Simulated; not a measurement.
**From Co to Ni**

System: Co (1 atom in the cell).
Method of run A: DFT r2SCAN, scalar-relativistic, plane waves, PAW, spin-polarised.
System of run B: Ni (I4/mmm, 1 atom in the cell).

On run A: The structure was made by swapping elements on the sites of another compound; it need not be a known phase. On run B: The structure was made by swapping elements on the sites of another compound; it need not be a known phase. It belongs to a series of runs on one base structure; here: Cu -> Ni on all its sites. Text and figures count atoms from 1; the logs count them from 0 in places.

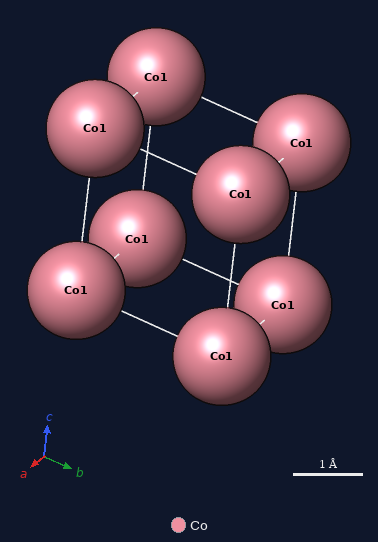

Fig. 1: The structure as given in the input (spheres-only view of the cell of the calculation, seen slightly off an axis; atoms are numbered from 1 in the order of the input). An atom can appear more than once, as a periodic image.

### Input, run A
```yaml
crystal:
  lattice:
    - [-1.4032586958, 1.4032586958, 1.3272871589]
    - [1.4032586958, -1.4032586958, 1.3272871589]
    - [1.4032586958, 1.4032586958, -1.3272871589]
  atoms:
    - { symbol: Co, position: [0.0, 0.0, 0.0], spin: 3.0 }
basis:
  ecutwfc: 500
kpoints:
  mp_grid: { grid: [10, 10, 10] }
hamiltonian:
  xc: r2scan
scf:
  occupations: { method: gaussian, width: 0.1 }
  lower_state_search: "off"
output:
  forces: true
  stress: true
  eigenvalues: true
  populations: true
magnetization:
  spin_polarized: true
```

Command:
```bash
dft run input.yaml --threads 1 --pin off --max-ram 2560MiB --backend cpu --events-out ev --progress --plain --runs-dir out
```

Hardware: 1 thread of Arm Neoverse V2, 24 GiB of memory available, shared host.

### Output, shortened to warnings, some set-up lines, iterations and results (run A)
```
Basis set: ecut = 500 eV, 281 PW (Γ), exchange–correlation on 72×72×72 points (64 copies of the dense FFT grid, shifted against one another)
Symmetry: 16 space group operations
k-points: 102 of 1000
Initial density: superposition of atomic densities (chi_scale 0.1, normalization cell)
[...]
SCF iter   1: F=-5131.273472 eV  HF=-5131.108621 eV  |F-HF|=1.65e-1  |Δ(HF+E_count)|=         —  Δρ=8.86e-2 (↑8.86e-2 ↓5.14e-2)  dr2=2.45e-1  dr2_τ=1.72e-2  dr2_m=4.01e-1  …
SCF iter   2: F=-5131.483573 eV  HF=-5131.362197 eV  |F-HF|=1.21e-1  |Δ(HF+E_count)|=   2.54e-1  Δρ=3.10e-2 (↑1.52e-2 ↓3.10e-2)  dr2=2.85e-2  dr2_τ=2.26e-3  dr2_m=3.52e-2  …
SCF iter   3: F=-5131.517899 eV  HF=-5131.414153 eV  |F-HF|=1.04e-1  |Δ(HF+E_count)|=   5.20e-2  Δρ=1.07e-2 (↑7.67e-3 ↓1.07e-2)  dr2=6.18e-3  dr2_τ=3.73e-4  dr2_m=1.24e-3  …
SCF iter   4: F=-5131.528616 eV  HF=-5131.466606 eV  |F-HF|=6.20e-2  |Δ(HF+E_count)|=   5.25e-2  Δρ=8.49e-3 (↑6.51e-3 ↓8.49e-3)  dr2=3.46e-3  dr2_τ=1.28e-4  dr2_m=7.09e-4  …
SCF iter   5: F=-5131.543185 eV  HF=-5131.525097 eV  |F-HF|=1.81e-2  |Δ(HF+E_count)|=   5.85e-2  Δρ=5.54e-3 (↑3.83e-3 ↓5.54e-3)  dr2=1.38e-3  dr2_τ=3.62e-5  dr2_m=3.61e-4  …
[... 6 lines ...]
SCF iter  12: F=-5131.551553 eV  HF=-5131.551548 eV  |F-HF|=5.38e-6  |Δ(HF+E_count)|=   5.73e-6  Δρ=8.14e-5 (↑4.68e-5 ↓8.14e-5)  dr2=2.76e-7  dr2_τ=2.13e-8  dr2_m=8.75e-8  …
SCF iter  13: F=-5131.551555 eV  HF=-5131.551554 eV  |F-HF|=7.41e-7  |Δ(HF+E_count)|=   6.23e-6  Δρ=3.50e-5 (↑1.47e-5 ↓3.50e-5)  dr2=6.06e-8  dr2_τ=1.54e-9  dr2_m=2.61e-8  …
SCF iter  14: F=-5131.551555 eV  HF=-5131.551555 eV  |F-HF|=9.52e-8  |Δ(HF+E_count)|=   7.68e-7  Δρ=1.46e-5 (↑7.02e-6 ↓1.46e-5)  dr2=1.35e-8  dr2_τ=3.52e-10  dr2_m=4.15e-9  …
SCF iter  15: F=-5131.551555 eV  HF=-5131.551555 eV  |F-HF|=2.31e-8  |Δ(HF+E_count)|=   8.26e-8  Δρ=4.67e-6 (↑2.81e-6 ↓4.67e-6)  dr2=5.42e-10  dr2_τ=7.63e-11  dr2_m=6.89e-10  …
SCF 1 converged in 15 iterations: F = -5131.551555 eV  dr2 = 5.42e-10
this state was not tested for a lower state beside it, because the mixer in use, unlike msr1, does not test its closes by its own steps (another_mixer; see scf.mixing.algorithm and scf.lower_state_search)
SCF converged after 15 iterations
Magnetization: 1.8301 μB (9.4151 up, 7.5849 down)
Absolute magnetization: 2.0848 μB (∫|ρ↑−ρ↓|, with the PAW one-centre terms)
Spin contamination: 0.0566 ħ² per cell (⟨S²⟩ above its minimum at these occupations)
Per-site moments (μB) at R_I (Å): [(1.9479833141939122, 0.9848268945319291)]
Free energy (F): -5131.551555 eV
Harris-Foulkes:  -5131.551555 eV  (|F-HF|=2.31e-8)
Internal energy: -5131.548215 eV  (E = F + TS)
E sigma→0 (E₀):  -5131.549885 eV
Entropy (-TS):   -0.003339 eV (-3.339 meV/atom)
Fermi energy:    20.120680 eV
--- Per-component energies (eV) ---
  E_band       = -255.787801
  E_kinetic    = 454.756062
  E_local      = -2780.194914  (includes V_loc(G=0)·N_el)
  E_nonlocal   = 456.513233
  E_hartree    = 1168.268467
  E_xc         = -158.077611
  E_vxc        = -230.540452  (∫ρ·V_xc dr)
  E_paw        = -1524.072060  (= ΣΔE_a)
  E_vpaw       = -507.588274  (= ΣTr[D̂ρ^β])
  E_aug_tail   = 0.000032  (compensation charges beyond the density's cutoff)
  E_vtau       = 14.729661  (kinetic-family band-sum trace: ∫τ·v_τ [+ j·A + Jᵃ·Aᵃ] dr)
  E_ewald      = -2748.446218
  E_core_change = -0.295206  (= ΣΔE_core)
  E_smearing   = -0.003339  (= −TS)
  E_closure    = -0.000000  (closes the sum)
  Σ components = -5131.551555   (vs F -5131.551555, Δ=0.00e0)
--- Forces (eV/Å), atoms counted from 1 ---
  atom   1  Co    -0.00000000    -0.00000000    -0.00000000
  max |Σ_I F_I| component: 6.16e-33 eV/Å
--- Stress (GPa, compression-positive) ---
        7.235200       0.000000       0.000000
        0.000000       7.235200      -0.000000
        0.000000      -0.000000      15.760551
  P = ⅓ Tr σ = 10.0770 GPa (100.770 kbar)
--- Löwdin populations: 1 site ---
  site symbol       q [e]    m [muB]
     0     Co     16.7461     1.9320
  spilling = 0.014933 (of n_electrons = 17.000000)
```

For run B the input was changed thus:
```diff
-    - [-1.4032586958, 1.4032586958, 1.3272871589]
-    - [1.4032586958, -1.4032586958, 1.3272871589]
-    - [1.4032586958, 1.4032586958, -1.3272871589]
+    - [-1.3883699304, 1.3883699304, 1.3132044618]
+    - [1.3883699304, -1.3883699304, 1.3132044618]
+    - [1.3883699304, 1.3883699304, -1.3132044618]
-    - { symbol: Co, position: [0.0, 0.0, 0.0], spin: 3.0 }
+    - { symbol: Ni, position: [0.0, 0.0, 0.0], spin: 2.0 }
```

Predict how the results change.

The total energies belong to different systems, so their difference says nothing on which is more stable or more accurate. The net moment of the cell goes from 1.83 to 0.66 μB. The pressure goes from 10.08 to 10.80 GPa. The volume per atom goes from 10.45 to 10.13 Å³. The SCF takes 18 iterations against 15. The plane waves at Γ go from 281 to 241.

### Output, shortened to warnings, some set-up lines, iterations and results (run B)
```
Basis set: ecut = 500 eV, 241 PW (Γ), exchange–correlation on 72×72×72 points (64 copies of the dense FFT grid, shifted against one another)
Symmetry: 16 space group operations
k-points: 102 of 1000
Initial density: superposition of atomic densities (chi_scale 0.1, normalization cell)
[...]
SCF iter   1: F=-5845.061292 eV  HF=-5844.687544 eV  |F-HF|=3.74e-1  |Δ(HF+E_count)|=         —  Δρ=1.29e-1 (↑1.12e-1 ↓1.29e-1)  dr2=1.88e-2  dr2_τ=2.09e-2  dr2_m=1.33e0  …
SCF iter   2: F=-5845.122197 eV  HF=-5844.874282 eV  |F-HF|=2.48e-1  |Δ(HF+E_count)|=   1.87e-1  Δρ=7.81e-2 (↑5.58e-2 ↓7.81e-2)  dr2=3.05e-2  dr2_τ=1.91e-3  dr2_m=4.08e-1  …
SCF iter   3: F=-5845.124146 eV  HF=-5844.878593 eV  |F-HF|=2.46e-1  |Δ(HF+E_count)|=   4.31e-3  Δρ=1.89e-2 (↑8.69e-3 ↓1.89e-2)  dr2=1.01e-2  dr2_τ=3.15e-4  dr2_m=1.39e-2  …
SCF iter   4: F=-5845.146862 eV  HF=-5845.000818 eV  |F-HF|=1.46e-1  |Δ(HF+E_count)|=   1.22e-1  Δρ=6.83e-3 (↑4.66e-3 ↓6.83e-3)  dr2=3.56e-3  dr2_τ=4.69e-5  dr2_m=3.79e-4  …
SCF iter   5: F=-5845.151464 eV  HF=-5845.069462 eV  |F-HF|=8.20e-2  |Δ(HF+E_count)|=   6.86e-2  Δρ=9.26e-3 (↑3.30e-3 ↓9.26e-3)  dr2=3.58e-3  dr2_τ=2.53e-5  dr2_m=2.24e-3  …
[... 9 lines ...]
SCF iter  15: F=-5845.167264 eV  HF=-5845.167251 eV  |F-HF|=1.28e-5  |Δ(HF+E_count)|=   5.94e-6  Δρ=5.92e-5 (↑3.50e-5 ↓5.92e-5)  dr2=4.76e-8  dr2_τ=4.79e-9  dr2_m=1.88e-7  …
SCF iter  16: F=-5845.167265 eV  HF=-5845.167265 eV  |F-HF|=2.62e-9  |Δ(HF+E_count)|=   1.38e-5  Δρ=4.58e-5 (↑1.49e-5 ↓4.58e-5)  dr2=6.05e-8  dr2_τ=5.90e-10  dr2_m=7.98e-8  …
SCF iter  17: F=-5845.167265 eV  HF=-5845.167265 eV  |F-HF|=2.74e-8  |Δ(HF+E_count)|=   4.11e-9  Δρ=1.64e-5 (↑3.35e-6 ↓1.64e-5)  dr2=1.30e-8  dr2_τ=5.59e-11  dr2_m=7.01e-9  …
SCF iter  18: F=-5845.167265 eV  HF=-5845.167265 eV  |F-HF|=4.72e-9  |Δ(HF+E_count)|=   3.45e-8  Δρ=3.48e-6 (↑1.08e-6 ↓3.48e-6)  dr2=8.20e-10  dr2_τ=4.49e-12  dr2_m=1.86e-10  …
SCF 1 converged in 18 iterations: F = -5845.167265 eV  dr2 = 8.20e-10
this state was not tested for a lower state beside it, because the mixer in use, unlike msr1, does not test its closes by its own steps (another_mixer; see scf.mixing.algorithm and scf.lower_state_search)
SCF converged after 18 iterations
Magnetization: 0.6581 μB (9.3291 up, 8.6709 down)
Absolute magnetization: 0.7830 μB (∫|ρ↑−ρ↓|, with the PAW one-centre terms)
Spin contamination: 0.0140 ħ² per cell (⟨S²⟩ above its minimum at these occupations)
Per-site moments (μB) at R_I (Å): [(0.7134328481895186, 0.9743777473824874)]
Free energy (F): -5845.167265 eV
Harris-Foulkes:  -5845.167265 eV  (|F-HF|=4.72e-9)
Internal energy: -5845.161911 eV  (E = F + TS)
E sigma→0 (E₀):  -5845.164588 eV
Entropy (-TS):   -0.005354 eV (-5.354 meV/atom)
Fermi energy:    19.573643 eV
--- Per-component energies (eV) ---
  E_band       = -281.371147
  E_kinetic    = 283.518633
  E_local      = -3326.818527  (includes V_loc(G=0)·N_el)
  E_nonlocal   = 641.226261
  E_hartree    = 1395.543466
  E_xc         = -79.249787
  E_vxc        = -117.666773  (∫ρ·V_xc dr)
  E_paw        = -1644.735461  (= ΣΔE_a)
  E_vpaw       = -561.443695  (= ΣTr[D̂ρ^β])
  E_aug_tail   = 0.000240  (compensation charges beyond the density's cutoff)
  E_vtau       = 8.723761  (kinetic-family band-sum trace: ∫τ·v_τ [+ j·A + Jᵃ·Aᵃ] dr)
  E_ewald      = -3114.346668
  E_core_change = -0.300069  (= ΣΔE_core)
  E_smearing   = -0.005354  (= −TS)
  E_closure    = 0.000000  (closes the sum)
  Σ components = -5845.167265   (vs F -5845.167265, Δ=0.00e0)
--- Forces (eV/Å), atoms counted from 1 ---
  atom   1  Ni    -0.00000000     0.00000000    -0.00000000
  max |Σ_I F_I| component: 1.05e-31 eV/Å
--- Stress (GPa, compression-positive) ---
       13.518792       0.000000      -0.000000
        0.000000      13.518792      -0.000000
        0.000000       0.000000       5.350036
  P = ⅓ Tr σ = 10.7959 GPa (107.959 kbar)
--- Löwdin populations: 1 site ---
  site symbol       q [e]    m [muB]
     0     Ni     17.7816     0.6981
  spilling = 0.012135 (of n_electrons = 18.000000)
```

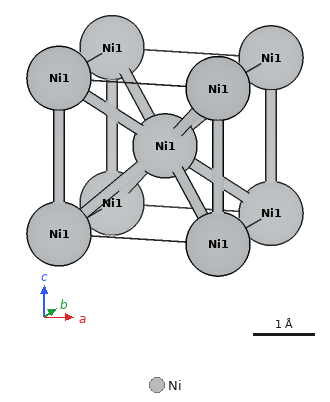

Fig. 2: The input structure of run B (ball-and-stick view of the cell 2 times as large as that of the calculation, set on its symmetry axes, seen slightly off an axis; atoms are numbered from 1 in the order of the input). An atom can appear more than once, as a periodic image.

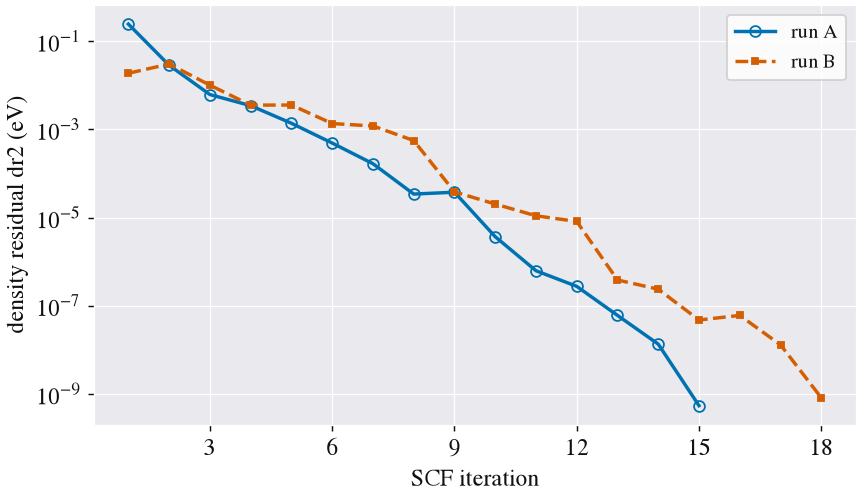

Fig. 3: Convergence of the two runs: density residual dr2 against the SCF iteration. Run A takes 15 iterations in all, and run B takes 18.

### The two runs side by side

| quantity | run A | run B |
| --- | --- | --- |
| outcome | converged | converged |
| free energy per atom (eV) | −5131.5516 | −5845.1673 |
| energy per atom, smearing taken to zero (eV) | −5131.5499 | −5845.1646 |
| gap on the mesh (eV) | 0.00 | 0.00 |
| net moment of the cell (μB) | 1.83 | 0.66 |
| absolute moment of the cell (μB) | 2.08 | 0.78 |
| pressure (GPa) | 10.08 | 10.80 |
| volume per atom (Å³) | 10.45 | 10.13 |
| largest force (eV/Å) | 0.000 | 0.000 |
| SCF iterations | 15 | 18 |
| irreducible k-points | 102 | 102 |
| plane waves at Γ | 281 | 241 |
| wall time (shared host) | 7.2 s | 8.6 s |

For both runs: The electronic state found may not be the lowest one. Warnings: no lower state was ruled out.
